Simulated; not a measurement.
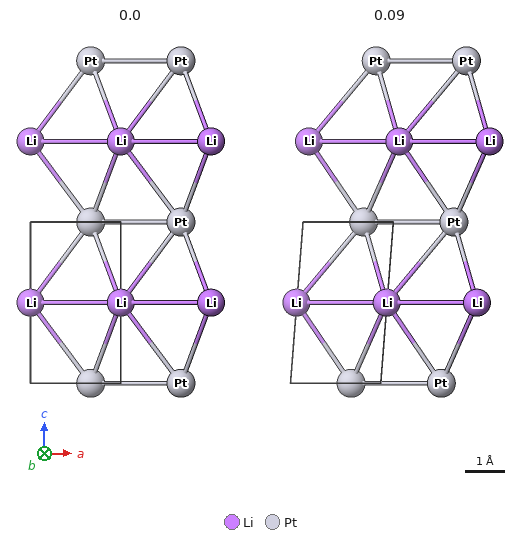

Solid LiPt (set up in P-6m2), under shear of c along a (cell held, atoms relaxed), with energies (extrapolated to zero smearing) counted from the relaxed crystal, which is the row at zero. The picture shows the first and the last member. The picture is a ball-and-stick view of the cell of the calculation, repeated 2 × 1 × 2 with one cell outlined, seen along the b axis.

Computed with an electronic-structure code: DFT PBEsol, scalar-relativistic, plane waves, PAW. (plane-wave cutoff 420 eV; k-point mesh 18 × 18 × 10; occupations gaussian; smearing width 0.1 eV; no spin polarisation; atoms relaxed in a fixed cell; force threshold 0.008 eV/Å)

| strain | energy (meV/atom) | a (Å) | c (Å) |
| --- | --- | --- | --- |
| 0.0 | 0.00 | 2.720 | 4.206 |
| 0.015 | ? | ? | ? |
| 0.03 | 1.03 | 2.720 | 4.208 |
| 0.045 | 2.30 | 2.720 | 4.211 |
| 0.06 | 4.04 | 2.720 | 4.214 |
| 0.09 | 8.79 | 2.720 | 4.223 |

Estimate the missing row from the others, and compare with the calculation.

A parabola through three neighbouring rows (0.0, 0.03, 0.045) gives, with Lagrange weights, (0.3333)(0.00) + (1.0000)(1.03) + (−0.3333)(2.30) = 0.26 meV/atom. The calculation gives 0.26 meV/atom (a = 2.720 Å, c = 4.207 Å). The estimate is right to the digits shown. From the first member to the last: Li–Pt 2.625 → 2.739 Å, Li–Pt 2.625 → 2.545 Å, Li–Pt 2.625 → 2.608 Å.

The whole series:

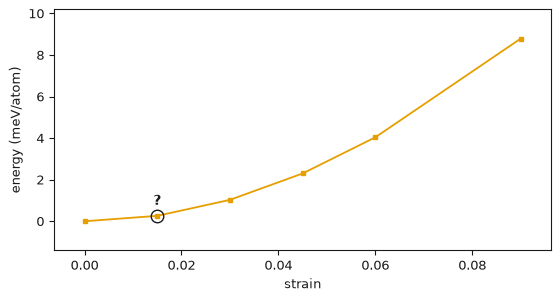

Wall times with 2 atoms in the input, where recorded: PBEsol single point, 6.8 s; PBEsol relaxation (5 runs), 26 to 41 s each. They ran on one thread (processor not recorded). This isn't a like-for-like benchmark. The program was a development build.
